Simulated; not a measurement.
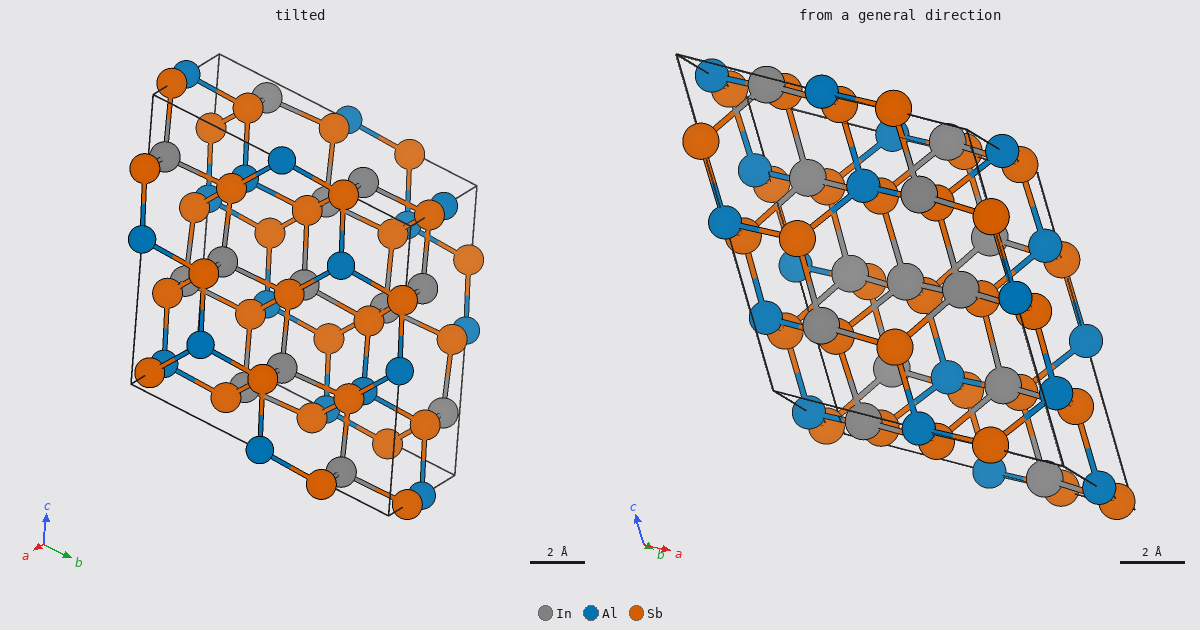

Shown here is a ball-and-stick view of the crystal, taken slightly off an axis and from a general direction. The supercell is outlined; an atom on or near a face, edge or corner is repeated at each equivalent position. The host is AlInSb2, in a cell of 32 sites, and the cell is neutral.

Q: What imperfection does the supercell contain?

A: Indium on an aluminium site (an antisite). It is bonded to four Sb in a tetrahedral arrangement at about 2.9 Å.

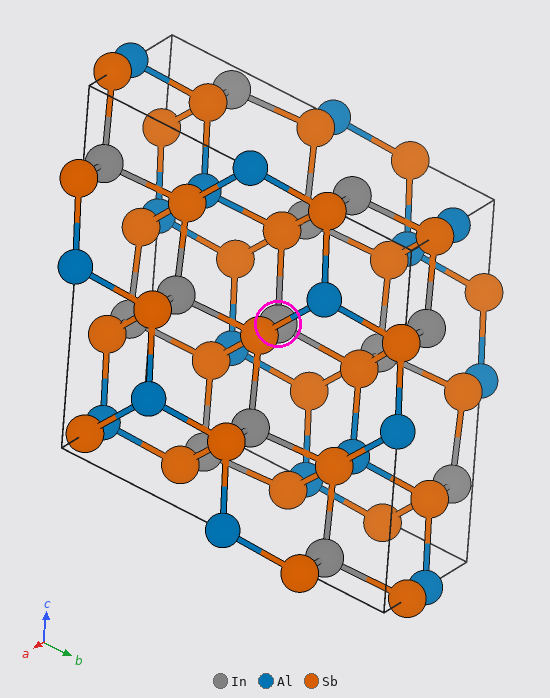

The same cell with a ring at the defect's site.

The atoms were relaxed in the host's cell with the program, DFT PBE, scalar-relativistic, plane waves, PAW.

Timing: the PBE relaxation behind this (32 atoms in its input) took 89 s (wall time) on 4 threads of Intel Xeon Platinum 8488C (Sapphire Rapids), with a peak memory of 3.4 GiB. The machine was shared, so the time is rough. The program was a development build.
